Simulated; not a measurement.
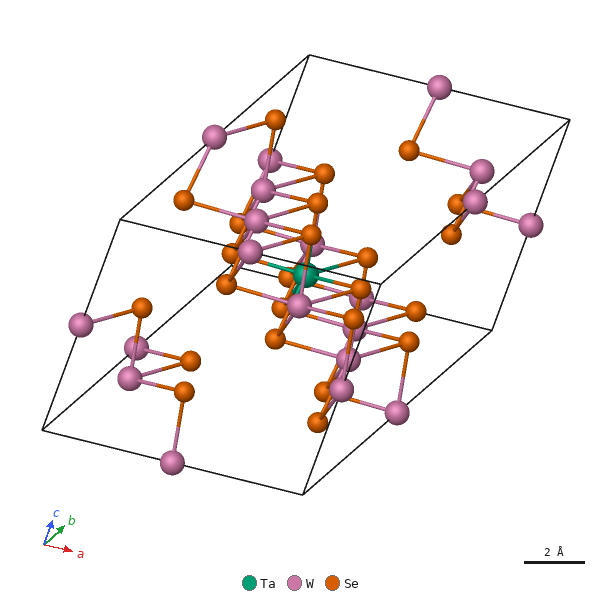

Ball-and-stick representation of a periodic structure, projected from a general direction. One supercell is outlined, and atoms on its boundary appear in each equivalent place. The host is WSe₂, in a cell of 36 sites, and the cell is neutral.

**What imperfection does the supercell contain?**

Tantalum on a tungsten site (a substitutional impurity). It is bonded to six Se in a trigonal prismatic arrangement at about 2.6 Å. Some metal-metal contacts may not be counted.

Level of theory and settings: unnamed code, DFT PBE+D3(BJ), scalar-relativistic, plane waves, PAW, wavefunction cutoff 420 eV, a 2×2×2 mesh of k-points, Gaussian smearing of 0.01 eV, collinear spins.

**Does the defective cell carry a moment?**

No net moment in this solution.

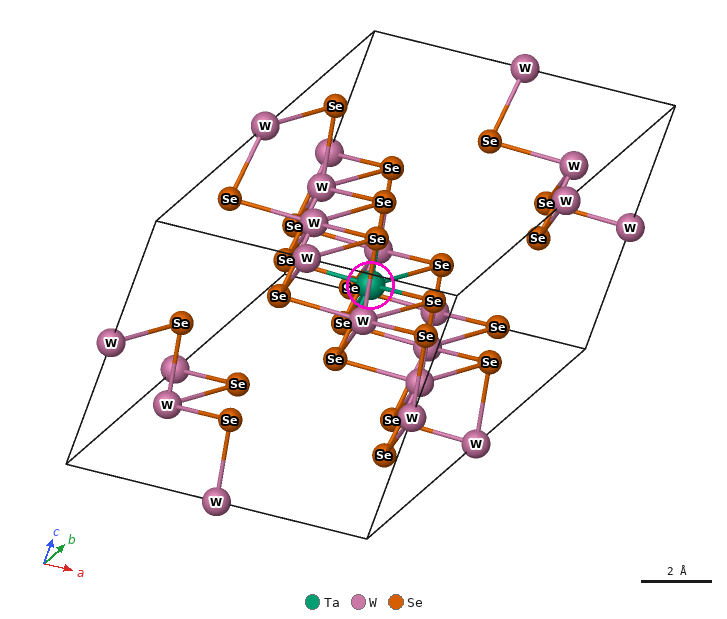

The same cell with a ring at the defect's site.

The atoms were relaxed in the host's cell with the program, DFT PBE+D3(BJ), scalar-relativistic, plane waves, PAW.

The PBE+D3(BJ) relaxation behind this (36 atoms in its input) took 6.4 min on 4 threads of Intel Xeon 6975P-C (Granite Rapids), with a peak memory of 5.3 GiB. The machine was shared with other jobs. The program was a development build.
